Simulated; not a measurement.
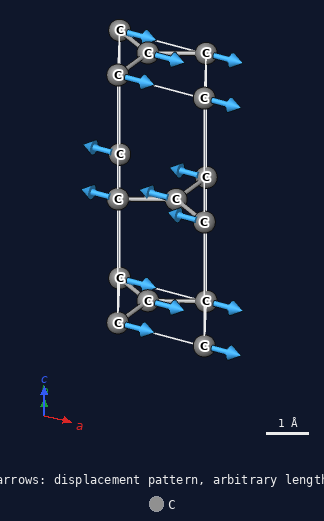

The lowest optical mode of solid C, space group P6₃/mmc (No. 194), at the zone centre. The blue arrows give the relative displacements of the atoms. A ball-and-stick model of the cell of the calculation, seen from a free direction.

These are results of an electronic-structure code, DFT PBE+D3(BJ), scalar-relativistic, plane waves, PAW, not measurements. (plane-wave cutoff 420 eV; k-point mesh 18 × 18 × 6; occupations fermi dirac; smearing width 0.15 eV; no spin polarisation)

The frequencies depend somewhat on the k-mesh and the smearing.

Is this crystal at a minimum with respect to the drawn distortion?

Yes: this softest mode has a real frequency, and so have all others here. That speaks for this wave vector alone: the rest of the zone isn't judged here. This is the E₂g mode (doubly degenerate; one member of the set is drawn) at 38 cm⁻¹, the lowest optical level, Raman-active by symmetry. All motion is along a; whole layers move rigidly against one another.

A run of the PBE+D3(BJ) phonon calculation behind this took 26 s (wall time) on one thread of AMD EPYC 9R45 (Zen 5), with a peak memory of 1 GiB. The host was shared with other jobs. The program was a development build.
